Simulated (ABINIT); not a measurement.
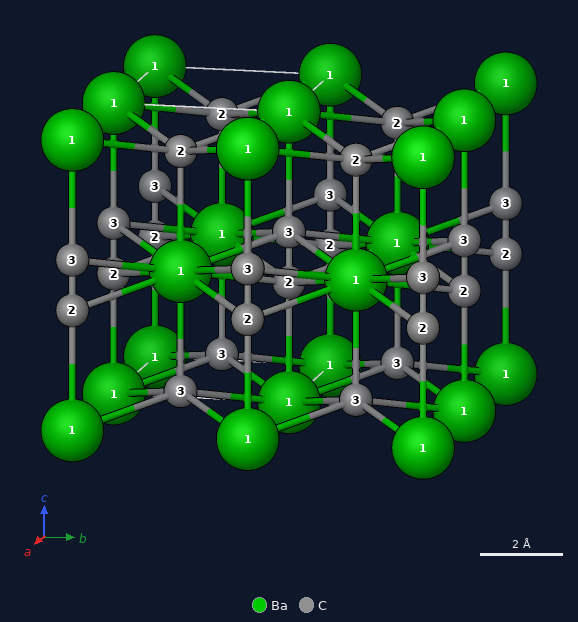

Fig. 1: The structure (ball-and-stick view of the cell 2 times as large as that of the calculation, set on its symmetry axes, repeated 2 × 2 × 1, seen slightly off an axis; atoms are numbered from 1 in the order of the input). An atom can appear more than once, as a periodic image.

## Optical-spectrum calculation of BaC$_{2}$ (part 1 of 2)

The run: optical-spectrum calculation of BaC$_{2}$ (3 atoms in the cell). Method and program: Kohn-Sham DFT of a periodic cell, LDA, PseudoDojo NC SR LDA v0.4.1 standard, no spin polarisation (ABINIT 10.8.3).

The structure derives from a Materials Project entry.

## Output
```
.Version 10.8.3 of ABINIT
 DATASET    1 : space group I4/m m m (#139); Bravais tI (body-center tetrag.)
================================================================================
 Values of the parameters that define the memory need for DATASET  1.
     intxc =       0    ionmov =       0      iscf =       7    lmnmax =       6
     lnmax =       6     mgfft =      48  mpssoang =       3    mqgrid =    3001
     natom =       3  nloc_mem =       1    nspden =       1   nspinor =       1
    nsppol =       1      nsym =      16    n1xccc =    2501    ntypat =       2
    occopt =       1   xclevel =       1
       mpw =        3969          nfft =      110592          nkpt =         102
================================================================================
================================================================================

 DATASET    2 : space group I4/m m m (#139); Bravais tI (body-center tetrag.)
================================================================================
 Values of the parameters that define the memory need for DATASET  2.
     intxc =       0    ionmov =       0      iscf =      -2    lmnmax =       6
     lnmax =       6     mgfft =      48  mpssoang =       3    mqgrid =    3001
     natom =       3  nloc_mem =       1    nspden =       1   nspinor =       1
    nsppol =       1      nsym =      16    n1xccc =    2501    ntypat =       2
    occopt =       1   xclevel =       1
       mpw =        3969          nfft =      110592          nkpt =         102
================================================================================
================================================================================

 DATASET    3 : space group I4/m m m (#139); Bravais tI (body-center tetrag.)
================================================================================
 Values of the parameters that define the memory need for DATASET  3.
     intxc =       0    ionmov =       0      iscf =       7    lmnmax =       6
     lnmax =       6     mgfft =      48  mpssoang =       3    mqgrid =    3001
     natom =       3  nloc_mem =       1    nspden =       1   nspinor =       1
    nsppol =       1      nsym =      16    n1xccc =    2501    ntypat =       2
    occopt =       1   xclevel =       1
       mpw =        3969          nfft =      110592          nkpt =         102
================================================================================
================================================================================

--------------------------------------------------------------------------------
------------- Echo of variables that govern the present computation ------------
--------------------------------------------------------------------------------
 -outvars: echo values of preprocessed input variables --------
            acell      9.0471413271E+00  9.0471413271E+00  9.0471413271E+00 Bohr
              amu      1.37327000E+02  1.20110000E+01
           diemac      6.00000000E+00
             ecut      3.10000000E+01 Hartree
           getden1          0
           getden2          1
           getden3          0
           getwfk1          0
           getwfk2          0
           getwfk3          2
             iscf1          7
             iscf2         -2
             iscf3          7
                       outvar_i_n : Printing only first  50 k-points.
              ixc           7
           jdtset        1    2    3
                       outvar_i_n : Printing only first  50 k-points.
         kptrlatt       10    0    0      0   10    0      0    0   10
          kptrlen      8.32810240E+01
            natom           3
            nband1          9
            nband2         21
            nband3         17
           nbdbuf1          0
           nbdbuf2          4
           nbdbuf3          0
           ndtset           3
            ngfft          48      48      48
             nkpt         102
            nstep1         80
            nstep2        120
            nstep3         80
             nsym          16
           ntypat           2
        optdriver1          0
        optdriver2          0
        optdriver3          8
           prtden1          1
           prtden2          0
           prtden3          1
        prtebands           0
           prteig           0
           prtevk1          0
           prtevk2          0
           prtevk3          1
            prtwf1          0
            prtwf2          1
            prtwf3          1
            rprim     -4.6026154000E-01  4.6026154000E-01  7.5915652510E-01
                       4.6026154000E-01 -4.6026154000E-01  7.5915652510E-01
                       4.6026154000E-01  4.6026154000E-01 -7.5915652510E-01
          spgroup         139
           tolvrs1     1.00000000E-12
           tolvrs2     0.00000000E+00
           tolvrs3     0.00000000E+00
           tolwfr1     0.00000000E+00
           tolwfr2     1.00000000E-12
           tolwfr3     0.00000000E+00
            typat      1  2  2
         wfk_task1          0
         wfk_task2          0
         wfk_task3          7
                       outvars : Printing only first  50 k-points.
           xangst      0.0000000000E+00  0.0000000000E+00  0.0000000000E+00
                       9.1720925849E-17  5.8697924034E-19  3.0020330641E+00
                       1.5681126623E-16 -2.5609018362E-17  4.2669529311E+00
            xcart      0.0000000000E+00  0.0000000000E+00  0.0000000000E+00
                       1.7332742987E-16  1.1092300058E-18  5.6730203121E+00
                       2.9633034663E-16 -4.8394031058E-17  8.0633724318E+00
             xred      0.0000000000E+00  0.0000000000E+00  0.0000000000E+00
                       4.1299200000E-01  4.1299200000E-01  2.0945546957E-17
                       5.8700800000E-01  5.8700800000E-01  2.9771045512E-17
            znucl       56.00000    6.00000

================================================================================

 chkinp: Checking input parameters for consistency, jdtset=   1.

 chkinp: Checking input parameters for consistency, jdtset=   2.

 chkinp: Checking input parameters for consistency, jdtset=   3.

================================================================================
== DATASET  1 ==================================================================

--- !DatasetInfo
iteration_state: {dtset: 1, }
dimensions: {natom: 3, nkpt: 102, mband: 9, nsppol: 1, nspinor: 1, nspden: 1, mpw: 3969, }
cutoff_energies: {ecut:  31.0, pawecutdg:  -1.0, }
electrons: {nelect:   1.80000000E+01, charge:   0.00000000E+00, occopt:   1.00000000E+00, tsmear:   1.00000000E-02, }
meta: {optdriver: 0, ionmov: 0, optcell: 0, iscf: 7, paral_kgb: 0, }
...

 Exchange-correlation functional for the present dataset will be:
  LDA: Perdew-Wang 92 LSD fit to Ceperley-Alder data - ixc=7
  J.P.Perdew and Y.Wang, PRB 45, 13244 (1992)

 Real(R)+Recip(G) space primitive vectors, cartesian coordinates (Bohr,Bohr^-1):
 R(1)= -4.1640512  4.1640512  6.8681964  G(1)=  0.0000000  0.1200754  0.0727993
 R(2)=  4.1640512 -4.1640512  6.8681964  G(2)=  0.1200754  0.0000000  0.0727993
 R(3)=  4.1640512  4.1640512 -6.8681964  G(3)=  0.1200754  0.1200754  0.0000000
 Unit cell volume ucvol=  4.7635948E+02 bohr^3
 Angles (23,13,12)=  1.25192029E+02  1.25192029E+02  8.12202093E+01 degrees

 getcut: wavevector=  0.0000  0.0000  0.0000  ngfft=  48  48  48
         ecut(hartree)=     31.000   => boxcut(ratio)=   2.11703

--- Pseudopotential description ------------------------------------------------
- pspini: atom type   1  psp file is ./Ba.upf
  56.00000  10.00000  180309                  znucl, zion, pspdat
12 -1012 2 -1 1912                            pspcod,pspxc,lmax,lloc,mmax
     nproj     2     2     2

- pspini: atom type   2  psp file is ./C.upf
   6.00000   4.00000  180309                  znucl, zion, pspdat
12 -1012 1 -1 1234                            pspcod,pspxc,lmax,lloc,mmax
     nproj     2     2     0

   6.23768069E+02                                ecore*ucvol(ha*bohr**3)
--------------------------------------------------------------------------------

================================================================================

--- !BeginCycle
iteration_state: {dtset: 1, }
solver: {iscf: 7, nstep: 80, nline: 4, wfoptalg: 0, }
tolerances: {tolvrs: 1.00E-12, }
...

     iter   Etot(hartree)      deltaE(h)  residm     vres2
 ETOT  1  -40.019805890169    -4.002E+01 8.557E-02 1.272E+03
 ETOT  2  -40.139262474286    -1.195E-01 1.363E-03 4.632E+02
 ETOT  3  -40.203162662200    -6.390E-02 2.025E-03 1.142E+01
 ETOT  4  -40.204501397844    -1.339E-03 3.989E-05 4.331E-02
 ETOT  5  -40.204508182794    -6.785E-06 2.635E-06 1.799E-03
 ETOT  6  -40.204508441149    -2.584E-07 6.417E-08 1.138E-04
 ETOT  7  -40.204508455085    -1.394E-08 8.326E-09 1.145E-05
 ETOT  8  -40.204508456550    -1.465E-09 2.700E-10 2.083E-07
 ETOT  9  -40.204508456594    -4.370E-11 3.108E-11 1.916E-08
 ETOT 10  -40.204508456597    -3.197E-12 1.919E-12 1.039E-09
 ETOT 11  -40.204508456598    -7.816E-13 3.129E-13 1.998E-11
 ETOT 12  -40.204508456597     1.215E-12 1.832E-14 2.888E-12
 ETOT 13  -40.204508456597    -1.847E-13 2.321E-15 2.322E-13

 At SCF step   13       vres2   =  2.32E-13 < tolvrs=  1.00E-12 =>converged.

 Cartesian components of stress tensor (hartree/bohr^3)
  sigma(1 1)=  1.45064319E-04  sigma(3 2)=  0.00000000E+00
  sigma(2 2)=  1.45064319E-04  sigma(3 1)=  0.00000000E+00
  sigma(3 3)=  1.93637023E-04  sigma(2 1)=  0.00000000E+00

--- !ResultsGS
iteration_state: {dtset: 1, }
comment   : Summary of ground state results
lattice_vectors:
- [ -4.1640512,   4.1640512,   6.8681964, ]
- [  4.1640512,  -4.1640512,   6.8681964, ]
- [  4.1640512,   4.1640512,  -6.8681964, ]
lattice_lengths: [   9.04714,    9.04714,    9.04714, ]
lattice_angles: [125.192, 125.192,  81.220, ] # degrees, (23, 13, 12)
lattice_volume:   4.7635948E+02
convergence: {deltae: -1.847E-13, res2:  2.322E-13, residm:  2.321E-15, diffor: null, }
etotal    :  -4.02045085E+01
entropy   :   0.00000000E+00
fermie    :   8.84536978E-02
cartesian_stress_tensor: # hartree/bohr^3
- [  1.45064319E-04,   0.00000000E+00,   0.00000000E+00, ]
- [  0.00000000E+00,   1.45064319E-04,   0.00000000E+00, ]
- [  0.00000000E+00,   0.00000000E+00,   1.93637023E-04, ]
pressure_GPa:  -4.7443E+00
xred      :
- [  0.0000E+00,   0.0000E+00,   0.0000E+00, Ba]
- [  4.1299E-01,   4.1299E-01,   2.0946E-17,  C]
- [  5.8701E-01,   5.8701E-01,   2.9771E-17,  C]
cartesian_forces: # hartree/bohr
- [ -5.66850670E-19,  -2.77730091E-19,  -2.89120579E-19, ]
- [ -1.73029104E-18,  -5.73808727E-19,   7.34241802E-03, ]
- [  2.29714171E-18,   8.51538817E-19,  -7.34241802E-03, ]
force_length_stats: {min:   6.94294170E-19, max:   7.34241802E-03, mean:   4.89494535E-03, }
...

 Integrated electronic density in atomic spheres:
```
